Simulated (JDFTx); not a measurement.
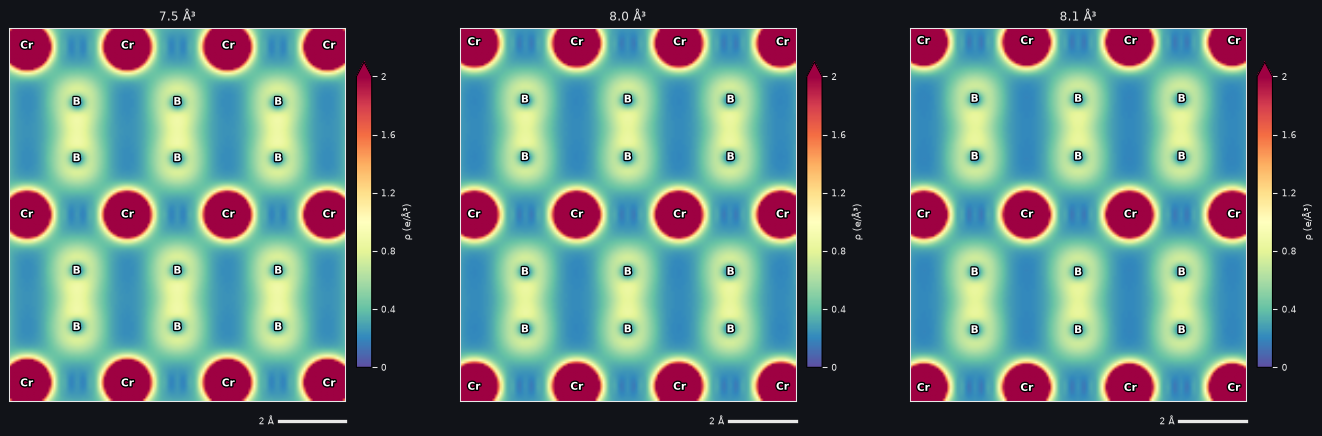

CrB$_{2}$. The valence pseudo-density of cells scaled evenly to different volumes (given per atom above each panel), on the (110) plane of each (indices in the axes of the cell below), at one length scale and on one colour scale.

Spin-polarised.

Level of theory: JDFTx 1.7.0 (patched build), Kohn-Sham DFT of a periodic cell, PBEsol, PseudoDojo-SR-PBEsol-0.4.1-standard.

The density is the valence pseudo-density of a pseudopotential calculation; it isn't the true density close to the nuclei.

The largest cell:

```
Cr B
1.0
     3.02825    0.00000    0.00000
    -1.51413    2.62254    0.00000
     0.00000    0.00000    3.13021
Cr B
1 2
Direct
  0.00000 0.00000 0.00000
  0.66667 0.33333 0.50000
  0.33333 0.66667 0.50000
```

| volume (Å³/atom) | B–B contact in the plane (Å) | ρ at its midpoint (e/Å³) | pressure (GPa) | largest moment (μB) | 
| --- | --- | --- | --- | --- |
| 7.50 | 1.692 | 0.869 | 0.6 | 1.19 | 
| 7.66 | 1.703 | ? | ? | ? | 
| 7.97 | 1.726 | 0.824 | −13.7 | 1.52 | 
| 8.13 | 1.737 | 0.808 | −16.6 | 1.73 | 
| 8.29 | 1.748 | 0.794 | −20.0 | 1.83 | 

> Estimate the missing row, and compare with the calculation.

Over the known rows ln ρ falls by 1.61 per Å of B–B distance (a least-squares line), which gives 0.854 e/Å³ at 1.703 Å; the calculation gives 0.853 e/Å³. For the pressure, a straight line in volume between the neighbouring rows gives −4.3 GPa; the calculation gives −4.8. For the largest moment, a straight line in volume between the neighbouring rows gives 1.30 μB; the calculation gives 1.30.

Timing: 5 timed runs behind this (PBEsol equation of state; inputs of 3 atoms) needed 2.3 to 2.5 min of wall time each (median 2.4 min), on one thread of Intel Xeon 6975P-C (Granite Rapids). Launch command: `jdftx -c 1 -i CrB2.in -o CrB2.out`. The hosts were shared with other jobs.
